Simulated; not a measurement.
Single-point calculation of GdRh3B2 (part 1 of 2)

The run: single-point calculation of GdRh3B2 (P6/mmm, 18 atoms in the cell). Method and program: DFT PBE, scalar-relativistic, plane waves, PAW, spin-polarised.

The structure derives from an entry of the Crystallography Open Database. It belongs to a series of runs on one base structure; here: the perfect crystal in a cell of 18 atoms. Figures and captions count atoms from 1; the log counts them from 0 in places.

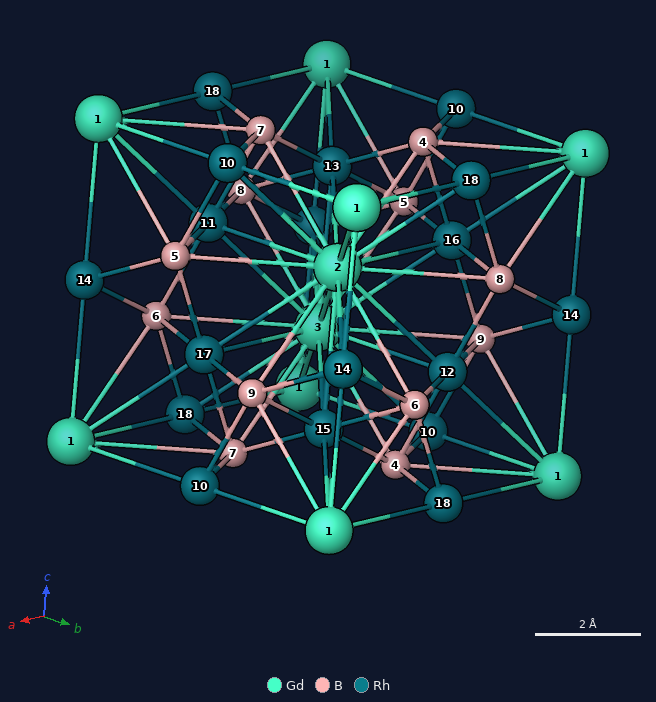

**Figure 1.** The structure as given in the input (ball-and-stick view of the cell of the calculation, seen at an oblique angle; atoms are numbered from 1 in the order of the input). An atom can appear more than once, as a periodic image.

The input:
```yaml
crystal:
  lattice:
    - [2.7109061035, -4.6954271059, -3.1504736886]
    - [-5.4218122071, 0.0, -3.1504736886]
    - [2.7109061035, 4.6954271059, -3.1504736886]
  atoms:
    - { symbol: Gd, position: [0.0, 1.0, 0.0], spin: 7.67 }
    - { symbol: Gd, position: [0.6666666667, 0.6666666667, 0.6666666667], spin: 7.67 }
    - { symbol: Gd, position: [0.3333333333, 0.3333333333, 0.3333333333], spin: 7.67 }
    - { symbol: B, position: [0.3333333333, 0.6666666667, 0.0] }
    - { symbol: B, position: [1.0, 0.3333333333, 0.6666666667] }
    - { symbol: B, position: [0.6666666667, 1.0, 0.3333333333] }
    - { symbol: B, position: [0.6666666667, 0.3333333333, 0.0] }
    - { symbol: B, position: [0.3333333333, 1.0, 0.6666666667] }
    - { symbol: B, position: [0.0, 0.6666666667, 0.3333333333] }
    - { symbol: Rh, position: [1.0, 0.5, 0.0] }
    - { symbol: Rh, position: [0.6666666667, 0.1666666667, 0.6666666667] }
    - { symbol: Rh, position: [0.3333333333, 0.8333333333, 0.3333333333] }
    - { symbol: Rh, position: [0.3333333333, 0.3333333333, 0.8333333333] }
    - { symbol: Rh, position: [1.0, 1.0, 0.5] }
    - { symbol: Rh, position: [0.6666666667, 0.6666666667, 0.1666666667] }
    - { symbol: Rh, position: [0.1666666667, 0.6666666667, 0.6666666667] }
    - { symbol: Rh, position: [0.8333333333, 0.3333333333, 0.3333333333] }
    - { symbol: Rh, position: [0.5, 0.0, 0.0] }
basis:
  ecutwfc: 420
  xc_grid: 2
kpoints:
  mp_grid: { grid: [4, 4, 4], shift: [0.5, 0.5, 0.5] }
hamiltonian:
  xc: pbe
scf:
  occupations: { method: gaussian, width: 0.05 }
  lower_state_search: "off"
output:
  forces: true
  stress: true
  eigenvalues: true
  populations: true
  hubbard: { sites: [{ species: Gd, l: f }] }
magnetization:
  spin_polarized: true
```

Run on 8 threads of Arm Neoverse N1, 24 GiB of memory available, shared host.

Launch command:
```bash
dft run input.yaml --threads 8 --pin off --max-ram 14336MiB --backend cpu --events-out ev --progress --plain --runs-dir out
```

What the program printed:
```
Gd: projections on atomic orbitals take those of the free atom [Kr 4d10] 4f7 5s2 5p6 5d1 6s2, of charge +0.00 (hamiltonian.pseudopotentials.projection_atoms); the dataset's partial waves leave at most 2.5e-4 of an orbital's norm unspanned inside its sphere
Engine: dft, aarch64-unknown-linux-gnu
Pseudopotentials: kind: paw
Pseudopotential: Gd, paw, valence charge 18, recommended cutoff 420 eV (normal), Gd.paw
Pseudopotential: B, paw, valence charge 3, recommended cutoff 420 eV (normal), B.paw
Pseudopotential: Rh, paw, valence charge 17, recommended cutoff 420 eV (normal), Rh.paw
Functional definition: PBE
  parameter kappa = 0.804
  parameter beta = 0.06672455060314922
  exchange = pbe_x(kappa = kappa, mu = beta*pi^2/3)
  correlation = pbe_c(beta = beta)
Crystal: 18 atoms, lattice volume = 240.612 Å³
Basis set: ecut = 420 eV, 4715 PW (Γ), exchange–correlation on 90×90×90 points (8 copies of the dense FFT grid, shifted against one another)
Bands: 149, of which v1, the nominal top of the filled ones, is band 113 counted from 1 (112 counted from 0)
Symmetry: 36 space group operations
Space group: P6/mmm (ITA 191), of the structure as read, at distance tolerance 6.2e-5 Å
Magnetic group: BNS 191.233 (UNI 1463), of the structure as read, at distance tolerance 6.2e-5 Å
k-points: 10 of 64
Non-local potential: Gd, projectors of the file, l = 0: 3, l = 1: 2, l = 2: 2, l = 3: 3
Non-local potential: B, projectors of the file, l = 0: 2, l = 1: 2, l = 2: 1
Non-local potential: Rh, projectors of the file, l = 0: 3, l = 1: 2, l = 2: 2, l = 3: 1
PAW form: soft (Blöchl's): semilocal exchange-correlation on the pseudo side does not see the compensation charge
PAW one-centre angular grid: Gd, 590 points (default); XC on 64 Gauss nodes
PAW one-centre angular grid: B, 110 points (default); XC on 64 Gauss nodes
PAW one-centre angular grid: Rh, 590 points (default); XC on 64 Gauss nodes
Initial density: superposition of atomic densities (chi_scale 0.1, normalization cell, long waves kept (reshape's long-wave potential 0.00 eV rms))
Starting moments: Σ|m| = 23.01 μB on 3 of 18 sites
Initial wavefunctions: pseudopotential atomic-orbital guess
Functional: x = pbe(κ = 0.804, μ = 0.2195149727645171), c = pbe(β = 0.06672455060314922)
SCF iter   1: F=—  HF=-86638.872424 eV  |F-HF|=—  |Δ(HF+E_count)|=         —  Δρ=5.62e-1 (↑2.35e-1 ↓5.62e-1)  dr2=2.17e3  dr2_m=9.07e1  M=3.283 μB ∫|m|=3.925 μB  β_m=0.02  ethr=3.10e-3  ⟨swp⟩=6.0  Hψ=9929  notcnv=0  defer=22
Mixer restart at iter 1: flushing history
preconditioner: auto → Kerker (q_TF=auto, 2.698 Å⁻¹)  [metal: Δε(μ)=0.008 eV  Ē_g=8.637 eV  σ=0.050 eV  W_gap=0.09  n_scr=80 (ndim 8)  ℏωp=29.0 eV  f_vac=0.000  D(μ)=21.56/eV (n_scr^D=250)]
spin=Collinear: Kerker preconditioning applied to the charge; magnetization (m = ρ↑ − ρ↓) channel mixes plain (no charge-response kernel on spin).
SCF iter   2: F=—  HF=-86598.266042 eV  |F-HF|=—  |Δ(HF+E_count)|=    4.06e1  Δρ=3.30e-1 (↑2.03e-1 ↓3.30e-1)  dr2=1.06e3  dr2_m=2.14e1  M=9.361 μB ∫|m|=9.946 μB  β_m=0.04  ethr=3.10e-3  ⟨swp⟩=2.8  Hψ=5159  notcnv=0  defer=445
Mixer restart at iter 2: flushing history
SCF iter   3: F=—  HF=-86584.058404 eV  |F-HF|=—  |Δ(HF+E_count)|=    1.42e1  Δρ=1.93e-1 (↑1.53e-1 ↓1.93e-1)  dr2=1.22e2  dr2_m=4.69e1  M=22.208 μB ∫|m|=23.080 μB  β_m=0.14  ethr=3.10e-3  ⟨swp⟩=2.9  Hψ=5369  notcnv=0  defer=439
Mixer restart at iter 3: flushing history
SCF iter   4: F=—  HF=-86580.323086 eV  |F-HF|=—  |Δ(HF+E_count)|=    3.74e0  Δρ=1.72e-1 (↑1.36e-1 ↓1.72e-1)  dr2=1.03e2  dr2_m=3.62e1  M=22.109 μB ∫|m|=22.899 μB  β_m=0.21  ethr=3.10e-3  ⟨swp⟩=2.5  Hψ=3800  notcnv=0  defer=396
Mixer restart at iter 4: flushing history
SCF iter   5: F=—  HF=-86575.226353 eV  |F-HF|=—  |Δ(HF+E_count)|=    5.10e0  Δρ=1.44e-1 (↑1.12e-1 ↓1.44e-1)  dr2=7.80e1  dr2_m=2.39e1  M=22.015 μB ∫|m|=22.688 μB  β_m=0.33  ethr=3.10e-3  ⟨swp⟩=2.1  Hψ=3548  notcnv=0  defer=396
Mixer restart at iter 5: flushing history
SCF iter   6: F=—  HF=-86569.044684 eV  |F-HF|=—  |Δ(HF+E_count)|=    6.18e0  Δρ=1.08e-1 (↑8.08e-2 ↓1.08e-1)  dr2=4.90e1  dr2_m=1.20e1  M=22.043 μB ∫|m|=22.492 μB  β_m=0.53  ethr=3.10e-3  ⟨swp⟩=2.4  Hψ=4487  notcnv=0  defer=395
Mixer restart at iter 6: flushing history
SCF iter   7: F=—  HF=-86563.413837 eV  |F-HF|=—  |Δ(HF+E_count)|=    5.63e0  Δρ=6.47e-2 (↑4.59e-2 ↓6.47e-2)  dr2=2.08e1  dr2_m=3.39e0  M=21.529 μB ∫|m|=22.030 μB  β_m=0.89  ethr=3.10e-3  ⟨swp⟩=2.5  Hψ=4760  notcnv=0  defer=401
Mixer restart at iter 7: flushing history
SCF iter   8: F=—  HF=-86562.199258 eV  |F-HF|=—  |Δ(HF+E_count)|=    1.21e0  Δρ=2.52e-2 (↑1.79e-2 ↓2.52e-2)  dr2=3.80e0  dr2_m=2.14e-1  M=21.260 μB ∫|m|=21.788 μB  β_m=0.30  ethr=3.10e-3  ⟨swp⟩=2.8  Hψ=4543  notcnv=0  defer=400
Mixer restart at iter 8: flushing history
spin-set hold released at iteration 8 (site moments contracting): the magnetisation degrees of freedom join the quasi-Newton model from the next iteration; the mixer history was flushed
SCF iter   9: F=—  HF=-86566.334059 eV  |F-HF|=—  |Δ(HF+E_count)|=    4.13e0  Δρ=1.81e-2 (↑1.02e-2 ↓1.81e-2)  dr2=6.84e-1  dr2_m=1.74e-1  M=21.085 μB ∫|m|=21.725 μB  β_m=0.65  ethr=1.69e-3  ⟨swp⟩=2.3  Hψ=4605  notcnv=0  defer=394
SCF iter  10: F=—  HF=-86571.019527 eV  |F-HF|=—  |Δ(HF+E_count)|=    4.69e0  Δρ=1.21e-2 (↑1.21e-2 ↓1.12e-2)  dr2=1.69e0  dr2_m=5.40e-3  M=20.837 μB ∫|m|=21.741 μB  β_m=0.58  ethr=3.04e-4  ⟨swp⟩=3.2  Hψ=5861  notcnv=0  defer=405
SCF iter  11: F=—  HF=-86570.789046 eV  |F-HF|=—  |Δ(HF+E_count)|=   2.30e-1  Δρ=2.74e-3 (↑2.74e-3 ↓2.74e-3)  dr2=9.23e-2  dr2_m=4.75e-4  M=20.915 μB ∫|m|=21.690 μB  β_m=0.58  ethr=3.04e-4  ⟨swp⟩=3.5  Hψ=4598  notcnv=0  defer=405
SCF iter  12: F=—  HF=-86570.775251 eV  |F-HF|=—  |Δ(HF+E_count)|=   1.38e-2  Δρ=1.08e-3 (↑8.95e-4 ↓1.08e-3)  dr2=6.18e-3  dr2_m=4.97e-4  M=20.854 μB ∫|m|=21.620 μB  β_m=0.60  ethr=4.10e-5  ⟨swp⟩=2.6  Hψ=5381  notcnv=0  defer=401
SCF iter  13: F=—  HF=-86570.771505 eV  |F-HF|=—  |Δ(HF+E_count)|=   3.75e-3  Δρ=5.20e-4 (↑4.92e-4 ↓5.20e-4)  dr2=1.87e-3  dr2_m=1.21e-4  M=20.860 μB ∫|m|=21.599 μB  β_m=0.80  ethr=2.75e-6  ⟨swp⟩=2.1  Hψ=4338  notcnv=0  defer=401
SCF iter  14: F=—  HF=-86570.772158 eV  |F-HF|=—  |Δ(HF+E_count)|=   6.53e-4  Δρ=3.88e-4 (↑1.62e-4 ↓3.88e-4)  dr2=5.18e-4  dr2_m=6.02e-5  M=20.845 μB ∫|m|=21.571 μB  β_m=0.90  ethr=8.32e-7  ⟨swp⟩=2.0  Hψ=4341  notcnv=0  defer=401
SCF iter  15: F=—  HF=-86570.772144 eV  |F-HF|=—  |Δ(HF+E_count)|=   1.36e-5  Δρ=5.74e-5 (↑3.24e-5 ↓5.74e-5)  dr2=1.12e-5  dr2_m=1.76e-6  M=20.845 μB ∫|m|=21.564 μB  β_m=0.95  ethr=2.30e-7  ⟨swp⟩=2.0  Hψ=4100  notcnv=0  defer=401
SCF iter  16: F=—  HF=-86570.771851 eV  |F-HF|=—  |Δ(HF+E_count)|=   2.93e-4  Δρ=1.58e-5 (↑1.07e-5 ↓1.58e-5)  dr2=7.91e-7  dr2_m=1.90e-7  M=20.846 μB ∫|m|=21.562 μB  β_m=0.98  ethr=4.98e-9  ⟨swp⟩=2.0  Hψ=4280  notcnv=0  defer=401
SCF iter  17: F=-86570.771851 eV  HF=-86570.771851 eV  |F-HF|=9.14e-9  |Δ(HF+E_count)|=   4.02e-7  Δρ=3.84e-6 (↑3.84e-6 ↓2.56e-6)  dr2=3.05e-8  dr2_m=1.58e-8  M=20.847 μB ∫|m|=21.561 μB  ethr=4.44e-11  ⟨swp⟩=10.0  Hψ=14608  notcnv=0
SCF 1 converged in 17 iterations: F = -86570.771851 eV  dr2 = 3.05e-8
  greatest PAW one-centre occupation: 1.000 electrons in one spin orbital (limit 2), on the Rh atom at site 17 (counted from 0), in its partial waves of l = 0
```

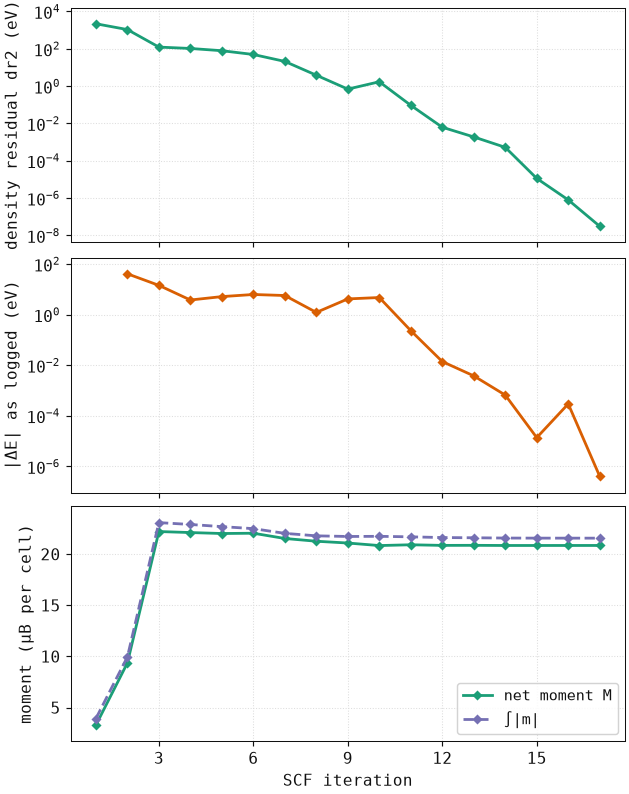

**Figure 2.** Convergence of the self-consistent field: density residual dr2, size of the energy change and magnetic moment against the SCF iteration. The residual comes down, with one marked jump up, by a factor of about 2.5, at step 10. The net moment goes from 3.3 to 20.8 μB per cell.

```
SCF converged after 17 iterations
Magnetization: 20.8471 μB (122.9235 up, 102.0765 down)
Absolute magnetization: 21.5595 μB (∫|ρ↑−ρ↓|, with the PAW one-centre terms)
Spin contamination: 0.3515 ħ² per cell (⟨S²⟩ above its minimum at these occupations)
Per-site moments (μB) at R_I (Å): [(6.9640493837034905, 1.2912424541181424), (6.9640493837034905, 1.2912424541181424), (6.964049383703489, 1.2912424541181422), (-0.01174488671361495, 0.9159953999474656), (-0.011744886713614903, 0.9159953999474656), (-0.011744886713614068, 0.9159953999474654), (-0.011744886713615071, 0.9159953999474656), (-0.011744886713613858, 0.9159953999474654), (-0.011744886713614937, 0.9159953999474656), (-0.025022262596700328, 0.9159953999474656), (-0.02502226259670047, 0.9159953999474657), (-0.025022262596701535, 0.9159953999474657), (-0.02502226259670118, 0.9159953999474654), (-0.02502226259670059, 0.9159953999474656), (-0.02502226259670091, 0.9159953999474656), (-0.02502226259670278, 0.9159953999474656), (-0.02502226259670238, 0.9159953999474654), (-0.025022262596702118, 0.9159953999474656)]
Free energy (F): -86570.771851 eV
Harris-Foulkes:  -86570.771851 eV  (|F-HF|=9.14e-9)
Internal energy: -86570.758222 eV  (E = F + TS)
E sigma→0 (E₀):  -86570.765037 eV
Entropy (-TS):   -0.013629 eV (-0.757 meV/atom)
Fermi energy:    18.496354 eV
--- Per-component energies (eV) ---
  E_band       = -893.556753
  E_kinetic    = 6661.144131
  E_local      = -21920.643410  (includes V_loc(G=0)·N_el)
  E_nonlocal   = 4125.068582
  E_hartree    = 8258.241450
  E_xc         = -2897.305495
  E_vxc        = -3505.447762  (∫ρ·V_xc dr)
  E_paw        = -52103.058788  (= ΣΔE_a)
  E_vpaw       = -2770.143755  (= ΣTr[D̂ρ^β])
  E_aug_tail   = 0.007810  (compensation charges beyond the density's cutoff)
  E_ewald      = -28694.212503
  E_smearing   = -0.013629  (= −TS)
  E_closure    = 0.000000  (closes the sum)
  Σ components = -86570.771851   (vs F -86570.771851, Δ=0.00e0)
--- Forces (eV/Å), atoms counted from 1 ---
  atom   1  Gd     0.00000000     0.00000000     0.00000000
  atom   2  Gd     0.00000000     0.00000000     0.00000000
  atom   3  Gd     0.00000000     0.00000000     0.00000000
  atom   4  B      0.00000000    -0.00000000    -0.00000000
  atom   5  B      0.00000000    -0.00000000    -0.00000000
  atom   6  B      0.00000000    -0.00000000    -0.00000000
  atom   7  B     -0.00000000     0.00000000     0.00000000
  atom   8  B     -0.00000000     0.00000000     0.00000000
  atom   9  B     -0.00000000     0.00000000     0.00000000
  atom  10  Rh     0.00000000     0.00000000    -0.00000000
  atom  11  Rh    -0.00000000     0.00000000    -0.00000000
  atom  12  Rh     0.00000000     0.00000000     0.00000000
  atom  13  Rh     0.00000000     0.00000000     0.00000000
  atom  14  Rh     0.00000000    -0.00000000     0.00000000
  atom  15  Rh    -0.00000000     0.00000000    -0.00000000
  atom  16  Rh     0.00000000    -0.00000000     0.00000000
  atom  17  Rh     0.00000000    -0.00000000     0.00000000
  atom  18  Rh     0.00000000     0.00000000     0.00000000
  max |Σ_I F_I| component: 6.17e-18 eV/Å
--- Stress (GPa, compression-positive) ---
        0.107954       0.000000      -0.000000
       -0.000000       0.107954       0.000000
       -0.000000       0.000000      -0.339818
  P = ⅓ Tr σ = -0.0413 GPa (-0.413 kbar)
--- Band table (eV; the first three rows and the last of 20) ---
```

Time and hardware: the PBE single point behind this (18 atoms in its input) took 26 s of wall time on 8 threads of Arm Neoverse N1. The machine was shared, and the program was a development build.
